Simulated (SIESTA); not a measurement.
## A series of single points on Cu

System: Cu (Fm-3m, 1 atom in the cell).
Method: Kohn-Sham DFT of a periodic cell, PBEsol, PseudoDojo 0.4 standard, converted to PSML, no spin polarisation (SIESTA 5.4.2).

The 7 runs differ only in the geometry, by an even scaling of the cell at fixed fractional positions. The structure derives from an entry of the Crystallography Open Database.

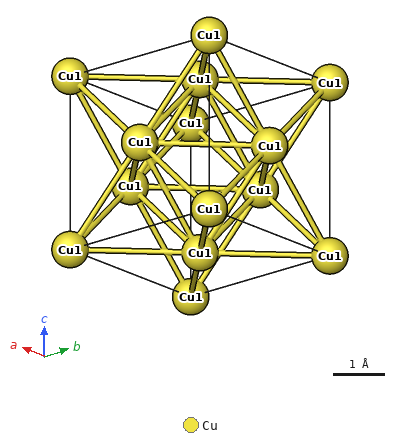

Figure 1. The structure of run 4 (ball-and-stick view of the cell 4 times as large as that of the calculation, set on its symmetry axes, seen at an oblique angle; atoms are numbered from 1 in the order of the input). An atom can appear more than once, as a periodic image.

### Input of run 4
```
SystemName                      Copper
SystemLabel                     Cu
NumberOfSpecies                 1
NumberOfAtoms                   1
%block ChemicalSpeciesLabel
  1  29 Cu
%endblock ChemicalSpeciesLabel

LatticeConstant                 1.0 Ang
%block LatticeVectors
     0.0000000000     1.8075000000     1.8075000000
     1.8075000000     0.0000000000     1.8075000000
     1.8075000000     1.8075000000     0.0000000000
%endblock LatticeVectors
AtomicCoordinatesFormat         Fractional
%block AtomicCoordinatesAndAtomicSpecies
     0.0000000000     0.0000000000     0.0000000000  1  Cu
%endblock AtomicCoordinatesAndAtomicSpecies

%block kgrid.MonkhorstPack
   13   0   0  0.0
    0  13   0  0.0
    0   0  13  0.0
%endblock kgrid.MonkhorstPack
XC.Functional                   GGA
XC.Authors                      PBEsol
PAO.BasisSize                   DZP
PAO.EnergyShift                 0.003 Ry
Mesh.Cutoff                     800 Ry
OccupationFunction              FD
ElectronicTemperature           0.05 eV
MaxSCFIterations                120
SCF.MustConverge                false
SCF.Mixer.Method                Pulay
SCF.Mixer.Weight                0.25
SCF.Mixer.History               8
SCF.DM.Tolerance                5.0e-05
SCF.H.Tolerance                 1.0e-03 eV
WriteForces                     true
Charge.Mulliken                 end
%block PAO.Basis
  Cu 5
  n=3 0 2
    2.374 0.000
  n=4 0 2
    7.224 0.000
  n=3 1 2
    2.662 0.000
  n=4 1 1
    7.224
  n=3 2 2
    4.908 0.000
%endblock PAO.Basis
```

Command:
```bash
siesta < Cu.fdf > Cu.out 2>&1
```

Lattice vectors (Å) and fractional positions of run 4:
```
   0.000000    1.807500    1.807500
   1.807500    0.000000    1.807500
   1.807500    1.807500    0.000000
Cu  0.000000  0.000000  0.000000
```

Run 6 differs from it as follows:
```diff
-     0.0000000000     1.8075000000     1.8075000000
-     1.8075000000     0.0000000000     1.8075000000
-     1.8075000000     1.8075000000     0.0000000000
+     0.0000000000     1.8312856224     1.8312856224
+     1.8312856224     0.0000000000     1.8312856224
+     1.8312856224     1.8312856224     0.0000000000
```

### Results, with one run withheld

| run | volume per atom (Å³) | free energy per atom, from the lowest run given (meV) | pressure (GPa) |
| --- | --- | --- | --- |
| 1 | 11.102 | 1.26 | 2.64 |
| 2 | 11.338 | 0.00 | −0.83 |
| 3 | 11.574 | 3.61 | −4.18 |
| 4 | 11.810 | 12.25 | −7.39 |
| 5 | 12.047 | 24.97 | −9.77 |
| 6 | 12.283 | ? | ? |
| 7 | 12.519 | 60.22 | −13.77 |

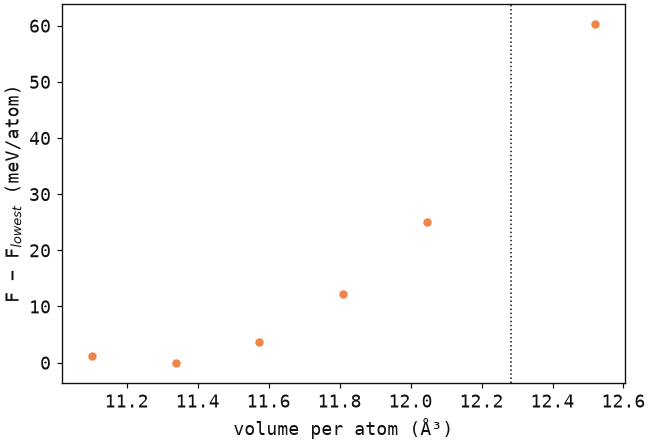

Figure 2. Free energy per atom of the runs given; the dotted line marks run 6.

Estimate the energy of run 6 from the others.

A cubic polynomial in V^(−2/3) (the Birch–Murnaghan form), fitted to the 6 runs given, misses them by at most 0.14 meV per atom. With x = V^(−2/3) − 0.19385 Å⁻², it reads F = 8.3758 − 3457.6 x + 3.3761e+05 x² + 1.3207e+06 x³ (meV per atom). At run 6 it gives 41.04 meV per atom, and the run itself gives 40.88. The slope of the fit gives a pressure −dF/dV of −12.04 GPa there, and the run prints −11.76 GPa. The two needn't agree exactly: the fit is approximate, and the printed stress carries an error of its own. The fit has its minimum at 11.280 Å³ per atom, where V d²F/dV² gives 178 GPa: the bulk modulus at this level, since symmetry fixes the shape and the positions.

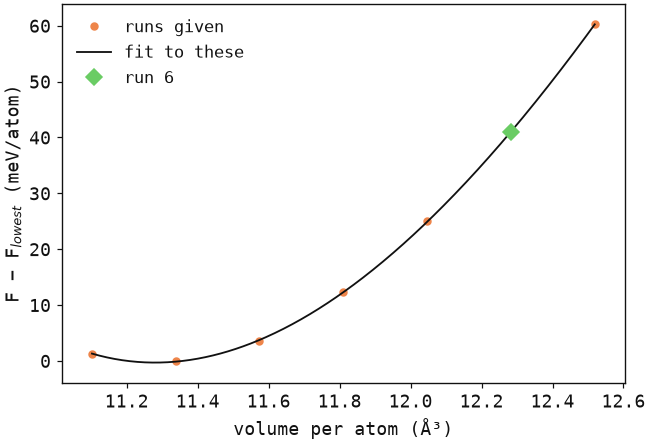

Figure 3. The fit and the withheld run.

### Some lines of the output (run 6)
```
[...]
outcell: Cell volume (Ang**3)        :     12.2828
stepf: Fermi-Dirac step function
siesta: Etot    =     -5147.306046
siesta: FreeEng =     -5147.311107
        iscf     Eharris(eV)        E_KS(eV)     FreeEng(eV)     dDmax    Ef(eV) dHmax(eV)
siesta: E_KS(eV) =            -5154.9868
siesta: E_KS - E_eggbox =     -5154.9868
siesta: Etot    =     -5154.986838
siesta: FreeEng =     -5154.989461
siesta:         Fermi =      -2.410490
siesta: Cell volume =         12.282825 Ang**3
    Orbital volume contribution        =           0.808433 eV
```

Notes: Points of doubt noted for this run: mulliken charges mean little with such far-reaching orbitals. With a small basis of atomic orbitals these values can differ much from converged plane-wave results.

Timing: 7 timed runs behind this (PBEsol single point) took 21 to 23 s of wall time each (median 21 s), on one thread of Arm Neoverse V2. Launch command of the longest: `siesta Cu.fdf > Cu.out 2>&1`. The hosts were shared with other jobs, which can slow a run.
